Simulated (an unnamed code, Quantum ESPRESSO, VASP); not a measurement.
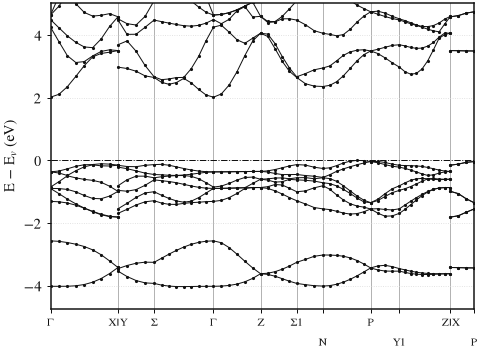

Band structure. Energies are counted from the top of the valence band. The path has few k points, so lines between them are rough.

**Which system does the plot belong to?**
A. rocksalt MgO, space group Fm-3m (No. 225), 2 atoms in the primitive cell (cubic a = 4.194 Å); TB-mBJ
B. rocksalt CaS, space group Fm-3m, 2 atoms in the primitive cell (cubic a = 5.718 Å); PBE
C. rocksalt KBr, space group Fm-3m, 2 atoms in the primitive cell, volume scaled by a factor 0.88 (cubic a = 6.325 Å); rPW86-PBE+rVV10
D. Li4NH, space group I4_1/a, 12 atoms in the primitive cell (a = 4.877 Å, c = 9.877 Å (tetragonal axes)); LDA

D. The material is gapped. The gap along this path is 2.02 eV and indirect, from the valence-band top between N and P to the conduction-band bottom at Γ; the smallest direct gap is 2.38 eV, at Γ. At P the top valence band lies only 0.04 eV lower. The top valence band spans 0.4 eV and the lowest conduction band 2.0 eV. The direct gaps are 2.38 eV at Γ, 4.41 eV at Z and 3.13 eV at Y1. A body-centred tetragonal lattice: the path Γ–X|Y–Σ–Γ–Z–Σ1–N–P–Y1–Z|X–P runs through the special points of its Brillouin zone.

Computed with Quantum ESPRESSO: LDA, PseudoDojo 0.4.1 SR LDA standard, no spin polarisation, no spin-orbit coupling, 8×8×8 k mesh, 1143 eV cutoff, Fermi-Dirac smearing of 0.05 eV.

LDA, GGA and most meta-GGA functionals understate gaps. The cell is at −4 GPa in this functional. In reduced coordinates of the cell that was run, X is (0, 0, 0.5), Y is (−0.122, 0.122, 0.5), Σ is (−0.311, 0.311, 0.311), Z is (0.5, 0.5, −0.5), Σ1 is (0.311, 0.689, −0.311), N is (0, 0.5, 0), P is (0.25, 0.25, 0.25) and Y1 is (0.5, 0.5, −0.122).

Time and hardware: LDA band structure in Quantum ESPRESSO (12 atoms), 13 min on one thread. The hosts were shared, so the times are rough. One program was a development build of the unnamed code. The version of Quantum ESPRESSO was 7.5.
